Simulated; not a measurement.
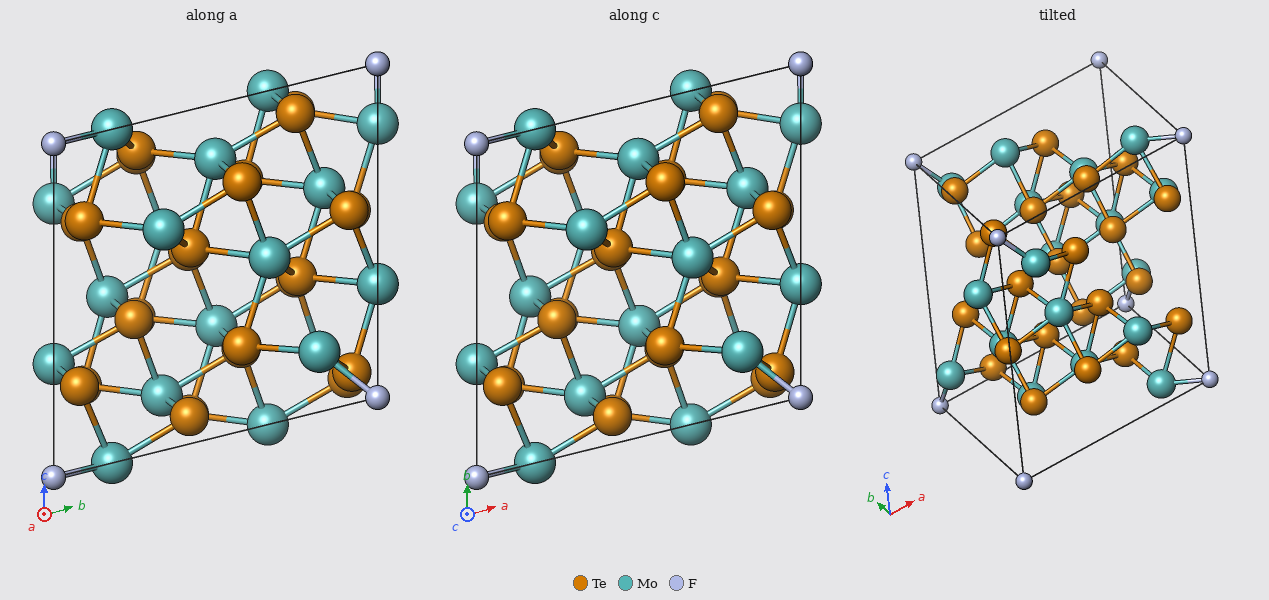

The image is a ball-and-stick drawing of a crystal, viewed along the a axis, along the c axis and slightly off an axis. One simulation cell is outlined, and atoms on its boundary appear in each equivalent place. Cell: a = 10.344 Å, b = 10.344 Å, c = 10.344 Å, α = 71.64°, β = 71.64°, γ = 71.64°.

Characterise what is shown.

The structure is one of Te₂₄Mo₁₂F. Cell content 24 Te, 12 Mo, 1 F; Z = 1. Te is coordinated by three Mo in a trigonal pyramidal arrangement at about 2.7 to 2.8 Å. The F atoms are each bonded to three Mo in a trigonal planar arrangement at about 2.2 Å. Not all metal-metal contacts are counted. The bonds build Te24Mo12F layers parallel to (111).

The initial geometry was a structure listed in the Materials Project, repeated into a supercell with a point defect put in. The atoms were relaxed in a fixed cell with DFT PBE+D3(BJ), scalar-relativistic, plane waves, PAW.

Run time: the PBE+D3(BJ) relaxation behind this (37 atoms in its input) needed 26 min (wall time) on 4 threads of Arm Neoverse V2, with a peak memory of 6.2 GiB. The host was shared, and the program was a development build.
